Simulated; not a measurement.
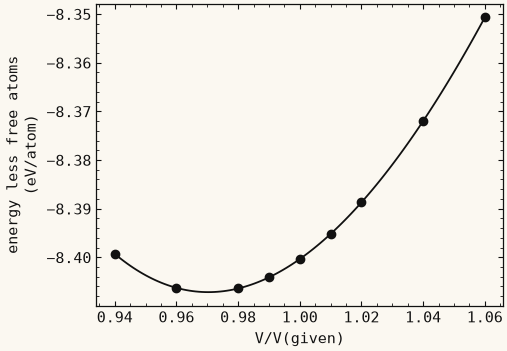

How it was computed, with an electronic-structure code: periodic Kohn-Sham DFT of a crystal at fixed atoms, scaled to the stated factor times the given cell, energy less spherical unpolarised free atoms. Level: PBE, collinear spin. The state reached is without moments.

- method: all-electron LAPW
- relativity: scalar
- k mesh: 19×19×19
- occupations: Fermi–Dirac
- smearing width: 0.03 eV
- basis error target: 1 (meV/atom)
- nucleus: Gaussian

Cell as given: a = 2.621 Å, b = 2.621 Å, c = 2.621 Å, α = 109.47°, β = 109.47°, γ = 109.47°; 1 atom.

Energy less free atoms against V/V(given) for V, space group Im-3m (No. 229).

V(given) is 13.85 Å³/atom.

A third-order Birch–Murnaghan fit gives V0 = 13.44 Å³/atom, B0 = 182 GPa and B′ = 3.9. The energy less free atoms is −8.3993 eV/atom at V/V(given) 0.94 and −8.3507 eV/atom at 1.06; the lowest computed point is at V/V(given) 0.98 (−8.4064 eV/atom), in a single well.

Cost: 8 timed runs behind this took 25 to 30 s of wall time each (median 26 s), on one thread of Arm Neoverse V2. Launch command: `dft run input.yaml --threads 1 --pin off --max-ram 3072MiB --backend cpu --events-out ev --progress --plain --runs-dir out`. The hosts were shared, and the program was a development build.
